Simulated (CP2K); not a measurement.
# LaSe: 6 runs along one coordinate

System: LaSe (Fm-3m, 2 atoms in the cell).
Method: Kohn-Sham DFT of a periodic cell, PBE, GTH-PBE with UZH-TZVP basis, no spin polarisation (CP2K 2026.2).

The 6 runs differ only in the geometry, by an even scaling of the cell at fixed fractional positions. The structure derives from an entry of the Crystallography Open Database.

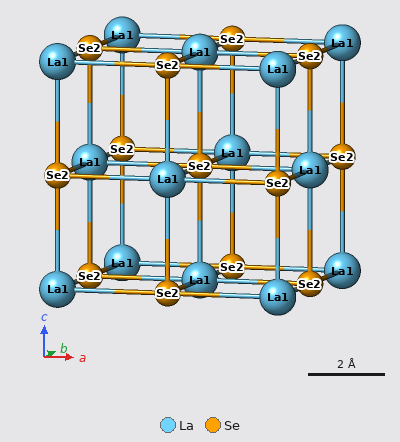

Figure 1. The structure of run 4 (ball-and-stick view of the cell 4 times as large as that of the calculation, set on its symmetry axes, seen slightly off an axis; atoms are numbered from 1 in the order of the input).

## Input of run 4
```
&GLOBAL
  PROJECT lase_eos
  RUN_TYPE ENERGY_FORCE
  PRINT_LEVEL LOW
&END GLOBAL
&FORCE_EVAL
  METHOD QS
  STRESS_TENSOR ANALYTICAL
  &DFT
    BASIS_SET_FILE_NAME BASIS_MOLOPT_UCL
    BASIS_SET_FILE_NAME BASIS_MOLOPT_UZH
    POTENTIAL_FILE_NAME GTH_POTENTIALS
    WFN_RESTART_FILE_NAME previous-RESTART.kp
    &MGRID
      CUTOFF 450
      REL_CUTOFF 60
      NGRIDS 4
    &END MGRID
    &QS
      METHOD GPW
      EPS_DEFAULT 1.0E-10
    &END QS
    &KPOINTS
      SCHEME MONKHORST-PACK 8 8 8
      GAMMA_CENTERED T
      SYMMETRY T
      SYMMETRY_BACKEND SPGLIB
    &END KPOINTS
    &SCF
      SCF_GUESS RESTART
      EPS_SCF 1.0E-6
      MAX_SCF 100
      ADDED_MOS 15
      CHOLESKY OFF
      EPS_EIGVAL 1.0E-7
      &DIAGONALIZATION ON
        ALGORITHM STANDARD
      &END DIAGONALIZATION
      &MIXING ON
        METHOD BROYDEN_MIXING
        ALPHA 0.4
        BETA 1.5
        NBUFFER 8
      &END MIXING
      &SMEAR ON
        METHOD FERMI_DIRAC
        ELECTRONIC_TEMPERATURE 580.23
      &END SMEAR
    &END SCF
    &XC
      &XC_FUNCTIONAL
        &GGA_X_PBE
        &END GGA_X_PBE
        &GGA_C_PBE
        &END GGA_C_PBE
      &END XC_FUNCTIONAL
    &END XC
    &PRINT
      &KPOINTS ON
      &END KPOINTS
      &MULLIKEN ON
      &END MULLIKEN
      &MO ON
        ENERGIES T
        OCCUPATION_NUMBERS T
        &EACH
          QS_SCF 0
        &END EACH
        ADD_LAST NUMERIC
      &END MO
    &END PRINT
  &END DFT
  &SUBSYS
    &CELL
      ABC 4.3134458488 4.3134458488 4.3134458488
      ALPHA_BETA_GAMMA 59.9999999999 60.0000000003 59.9999999999
      PERIODIC XYZ
    &END CELL
    &COORD
      La  0.0000000000 0.0000000000 0.0000000000
      Se  4.3134458488 2.4903691220 1.7609568938
    &END COORD
    &KIND La
      BASIS_SET TZVP-MOLOPT-SR-GTH-q11
      POTENTIAL GTH-PBE-q11
    &END KIND
    &KIND Se
      BASIS_SET TZVP-MOLOPT-PBE-GTH-q6
      POTENTIAL GTH-PBE-q6
      POTENTIAL_FILE_NAME POTENTIAL_UZH
    &END KIND
    &PRINT
      &ATOMIC_COORDINATES ON
      &END ATOMIC_COORDINATES
      &CELL ON
      &END CELL
    &END PRINT
  &END SUBSYS
  &PRINT
    &FORCES ON
    &END FORCES
    &STRESS_TENSOR ON
    &END STRESS_TENSOR
  &END PRINT
&END FORCE_EVAL
```

Command:
```bash
OMP_NUM_THREADS=1 cp2k.psmp -i lase_eos.inp -o lase_eos.out
```

Run 3 has the same physical settings and fractional positions; its lattice vectors (Å) are:
```
   4.256307    0.000000    0.000000
   2.128154    3.686070    0.000000
   2.128154    1.228690    3.475260
```

## Results, with one run withheld

| run | volume per atom (Å³) | free energy per atom, from the lowest run given (meV) | pressure (GPa) |
| --- | --- | --- | --- |
| 1 | 26.149 | 56.28 | 7.87 |
| 2 | 26.705 | 32.63 | 5.79 |
| 3 | 27.262 | ? | ? |
| 4 | 28.374 | 0.14 | 0.73 |
| 5 | 28.931 | 0.00 | −0.63 |
| 6 | 29.487 | 4.32 | −1.84 |

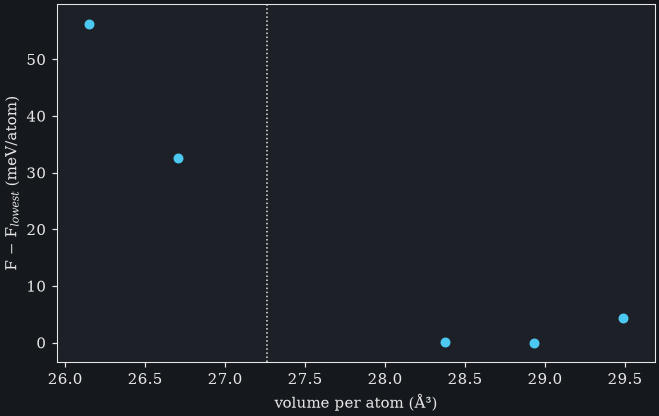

Figure 2. Free energy per atom of the runs given; the dotted line marks run 3.

Fit the runs given and predict run 3.

A cubic polynomial in V^(−2/3) (the Birch–Murnaghan form), fitted to the 5 runs given, misses them by under 0.01 meV per atom. With x = V^(−2/3) − 0.10876 Å⁻², it reads F = 4.3914 + 4933.6 x + 1.246e+06 x² + 3.3538e+06 x³ (meV per atom). At run 3 it gives 15.83 meV per atom, and the run itself gives 15.85. The slope of the fit gives a pressure −dF/dV of 3.91 GPa there, and the run prints 3.91 GPa. The fit has its minimum at 28.666 Å³ per atom, where V d²F/dV² gives 69.4 GPa: the bulk modulus at this level, since symmetry fixes the shape and the positions.

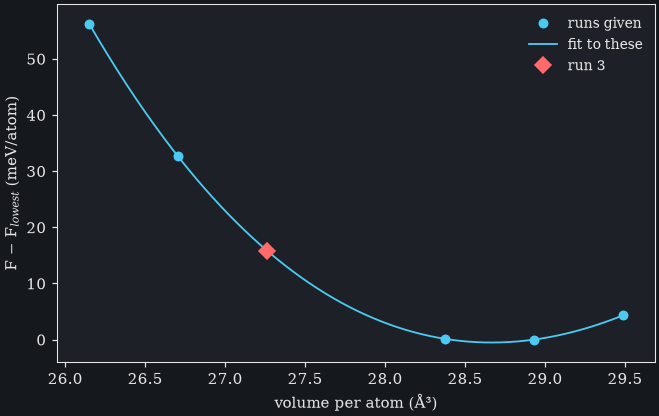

Figure 3. The fit and the withheld run.

## Some lines of the output (run 3)
```
[...]
 CELL| Volume [angstrom^3]:                                            54.523529
 CELL_REF| Volume [angstrom^3]:                                        54.523529
                        Smear method:                                FERMI_DIRAC
  Step     Update method      Time    Convergence         Total energy    Change
  Fermi energy:                                                 0.35097454110952
  Total energy:                                               -41.24413845042891
  Total energy (extrapolated to T->0):                        -41.24394170737039
 MO| E(Fermi):            0.350975 a.u.          9.550503 eV
```

Time and hardware: 6 timed runs behind this (PBE single point; inputs of 2 atoms) took 93 s to 1.9 min of wall time each (median 1.7 min), on one thread of Arm Neoverse V1. The hosts were shared with other jobs, which can slow a run.
